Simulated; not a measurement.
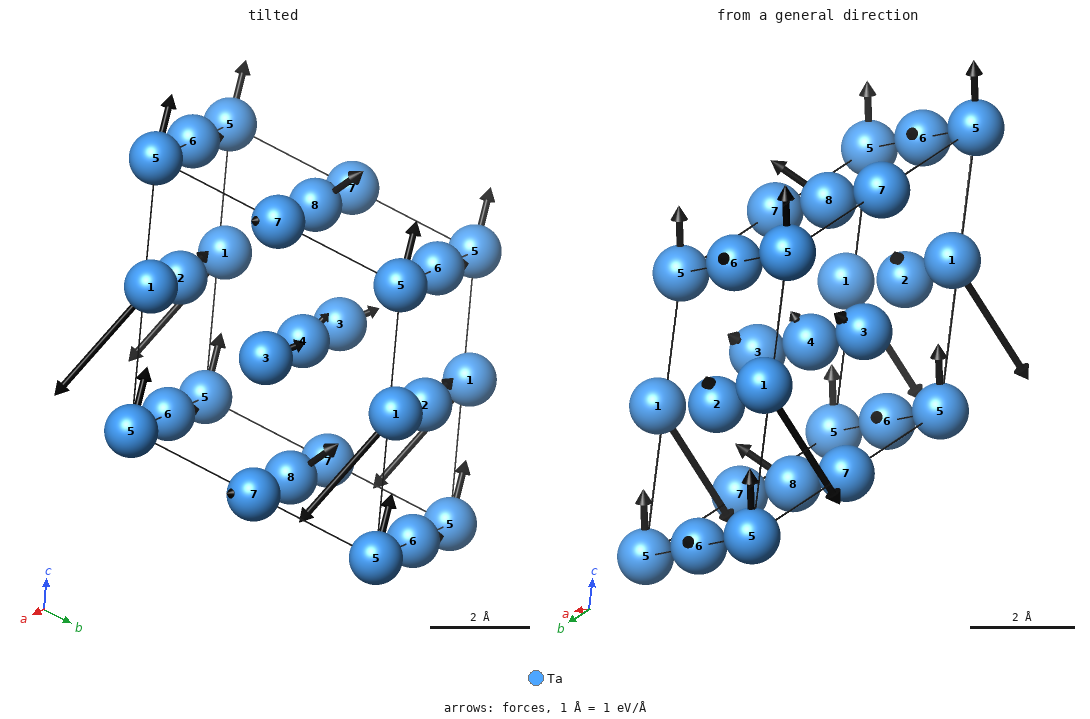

Crystal structure, spheres-only style, seen slightly off an axis and from a general direction. The simulation cell is outlined; an atom on or near a face, edge or corner is repeated at each equivalent position. The arrows are the computed forces on the atoms.

System: Ta. Method used: unnamed code, DFT PBEsol, scalar-relativistic, plane waves, PAW. It ran with a cutoff energy of 420 eV, k-point mesh 14×14×14, Gaussian smearing of 0.15 eV, no spin polarisation.

Q: Do the forces show a relaxed structure?

A: No. The atoms still feel forces of up to about 2.5 eV/Å, far above a usual threshold of 0.01 to 0.03 eV/Å.

Q: Which atom is pushed hardest?

A: Ta1, about 2.5 eV/Å.

Starting structure: a structure as deposited in the Crystallography Open Database. The cell was then strained or its atoms displaced on purpose. It went into a calculation with the program.

The PBEsol single point behind this (8 atoms in its input) took 3.9 min of wall time on 2 threads of Arm Neoverse V2, with a peak memory of 3.8 GiB. The host was shared with other jobs. The program was a development build.
